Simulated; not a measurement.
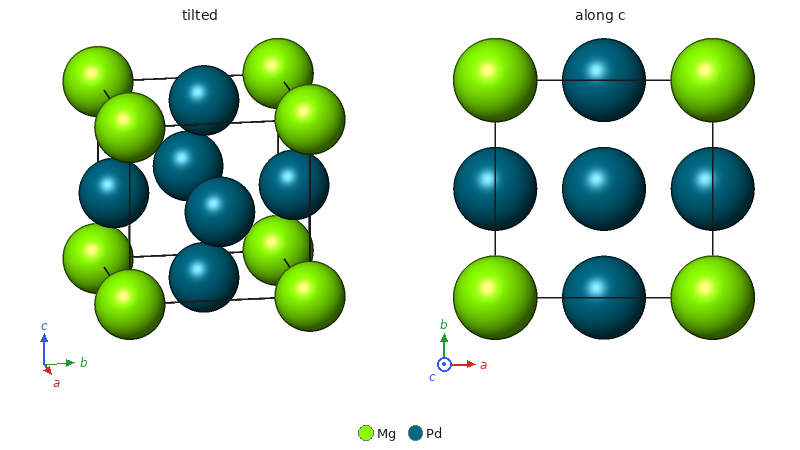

Shown here is a spheres-only view of the crystal, taken slightly off an axis and along the c axis. Lines trace the edges of the conventional unit cell. Cell: a = 3.97 Å, b = 3.97 Å, c = 3.97 Å, α = 90.00°, β = 90.00°, γ = 90.00°.

The cell started as a structure listed in the Materials Project. Earlier steps of the study may have refined or changed the cell and positions. The program was used for an electronic-structure calculation on it.

**What structure is drawn here?**

The material is MgPd₃. Space group: Pm-3m (No. 221). Lattice: primitive cubic. It belongs to the family called Cu₃Au (L1₂) type. With Z = 1, the cell contains 1 Mg, 3 Pd. Mg is surrounded by twelve Pd in a cuboctahedral arrangement at about 2.8 Å. Each Pd atom is coordinated by eight Pd and four Mg in a cuboctahedral arrangement (about 2.8 Å to Pd, 2.8 Å to Mg).

Calculation details: DFT r2SCAN, scalar-relativistic, plane waves, PAW; E_cut = 500 eV, a 10×10×10 mesh of k-points, Gaussian smearing of 0.1 eV, no spin polarisation.

**Is it conducting or gapped at this level?**

A metal: bands cross the Fermi level.

**List the Bader charges.**

Mg +1.62 e; Pd -0.54 e.

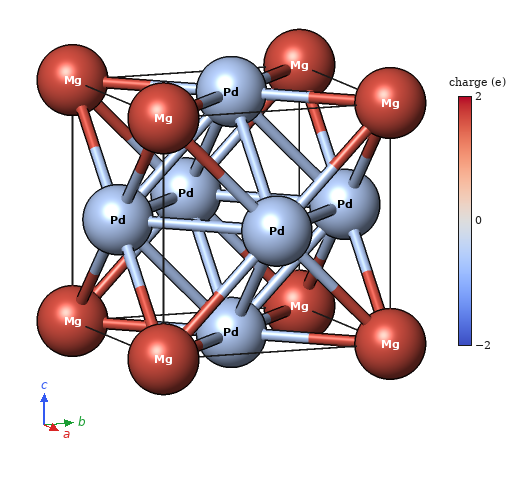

The atoms coloured by those charges. The run's cell of 4 atoms is drawn.

**Is this an equilibrium geometry for the method given?**

No. All forces vanish to within 0.01 eV/Å. The pressure is -3.9 GPa, so the cell would contract.

The r2SCAN single point behind this (4 atoms in its input) took 25 s of wall time on one thread (processor not recorded). Command: `dft run input.yaml --threads 1 --pin off --max-ram 2560MiB --backend cpu --events-out ev --progress --plain --runs-dir out`. The program was a development build.
